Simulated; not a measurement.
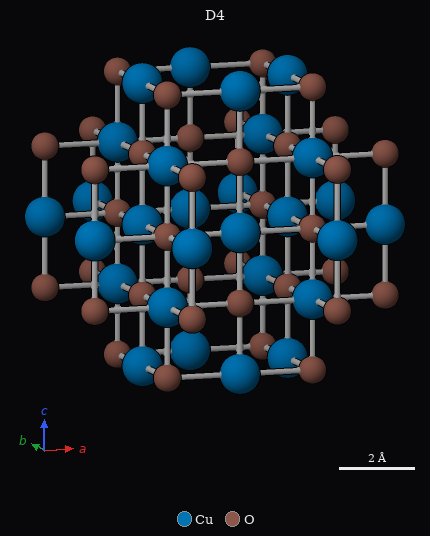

Crystalline CuO (set up in P4/mmm), relaxed (cell and atoms) with several dispersion corrections. The picture shows the result with D4. The picture is a ball-and-stick view of the cell of the calculation, seen slightly off an axis.

Computed with an electronic-structure code: PBE, built-in PAW. (plane-wave cutoff 420 eV; k-point mesh 7 × 7 × 7; occupations fermi-dirac; smearing width 0.05 eV; no spin polarisation; cell and atoms relaxed; force threshold 0.01 eV/Å)

```json
{"dispersion correction": "none", "volume (Å³/atom)": "?", "a (Å)": "?", "c (Å)": "?"}
{"dispersion correction": "D4", "volume (Å³/atom)": "11.080", "a (Å)": "4.143", "c (Å)": "3.873"}
{"dispersion correction": "D3(BJ)", "volume (Å³/atom)": "11.043", "a (Å)": "4.134", "c (Å)": "3.877"}
{"dispersion correction": "D3(BJ)-ATM", "volume (Å³/atom)": "11.109", "a (Å)": "4.147", "c (Å)": "3.876"}
```

One row is withheld. What does the calculation give there?

With none the volume is the largest of the series, above D3(BJ)-ATM (11.109). The calculation gives 11.480 Å³/atom (a = 4.223 Å, c = 3.862 Å). In order of volume: D3(BJ) < D4 < D3(BJ)-ATM < none; the spread is 4.0 %.

Limits of the set-up: an element that often carries a moment was run without spin polarisation.

Time and hardware: 4 timed runs behind this (inputs of 6 atoms) took 16 to 33 s of wall time each, on 2 threads of Arm Neoverse V2. For example: PBE+D4 cell relaxation, 22 s; PBE cell relaxation, 27 s; PBE+D3(BJ) cell relaxation, 33 s. Each time covers all that its run computed. The hosts were shared, and the program was a development build.
